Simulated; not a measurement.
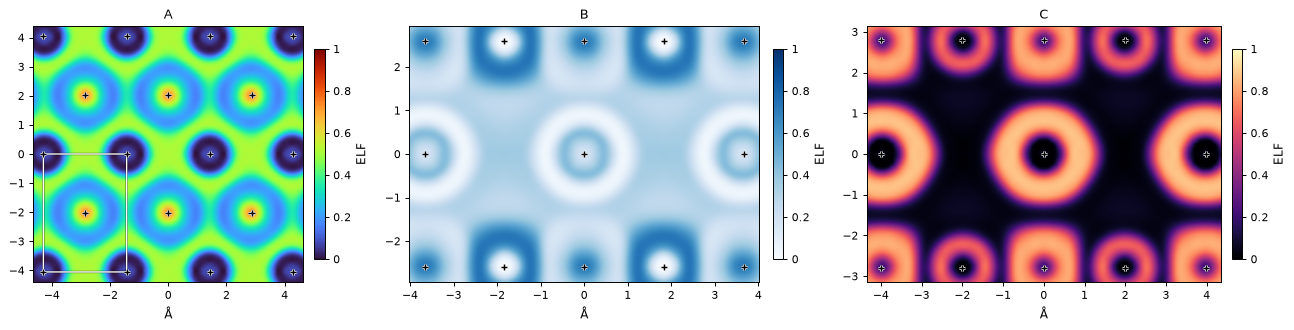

The electron localisation function of 3 systems, each on a plane through atoms (crosses mark nuclei in the plane).

These are results of an electronic-structure code, DFT r2SCAN, scalar-relativistic, plane waves, PAW, not measurements.

System 1: BaTiO3, the (011) plane of the conventional cell. Space group P4/mmm; a structure from a database of computed crystals, not necessarily the ambient phase; changed on purpose from its base cell (strain along c alone, the other axes held, atoms relaxed: -2.0 %); computed pressure about 4 GPa in this cell; computed without spin polarisation.

```
CELL_PARAMETERS angstrom
3.99404 0.00000 0.00000
0.00000 3.99404 0.00000
0.00000 0.00000 3.91416
ATOMIC_POSITIONS crystal
Ba 0.50000 0.50000 0.50000
Ti 0.00000 0.00000 0.00000
O 0.50000 0.00000 0.00000
O 0.00000 0.50000 0.00000
O 0.00000 0.00000 0.50000
```

System 2: MgNi3C, the (011̄) plane of the conventional cell. Space group Pm-3m; changed on purpose from its base cell (volume × 0.91); computed pressure about 22 GPa in this cell; spin-polarised.

System 3: AlNi, the (011̄) plane of the standardised cell. Space group P4/mmm; a structure from a database of computed crystals, not necessarily the ambient phase; computed without spin polarisation.

```
Al Ni
1.0
     2.02239   -2.02217    0.00000
     2.02239    2.02217    0.00000
     0.00000    0.00000    2.87002
Al Ni
1 1
Direct
  0.00000 0.00000 0.00000
  0.50000 0.50000 0.50000
```

**Which map belongs to which system?**

Panel A is system 3, AlNi: the plane holds Al and Ni. Al–Ni (2.48 Å): the ELF is about 0.40 at the midpoint. Panel B is system 2, MgNi3C: the plane holds Mg, Ni and C. Ni–C (1.83 Å): the ELF peaks at about 0.75 in the valence shell of C, 0.6 Å from its nucleus, and is about 0.35 at the midpoint. Panel C is system 1, BaTiO3: the plane holds Ba, Ti and O. Ba–O (2.80 Å): the ELF is about 0.10 at the midpoint (an ionic contact with no shared pair).

Wall time of the runs: r2SCAN single point (2 runs, 5 atoms), 44 to 68 s each on 1 to 2 threads of Intel Xeon at 2.5 GHz (Skylake/Cascade Lake); r2SCAN cell relaxation (2 atoms), 2 min on one thread of Intel Xeon Platinum 8488C (Sapphire Rapids). Launch command of the longest: `dft run input.yaml --threads 1 --pin off --max-ram 2560MiB --backend cpu --events-out ev --progress --plain --runs-dir out`. Each time covers all that its run computed. The hosts were shared, so the times are rough. The program was a development build.
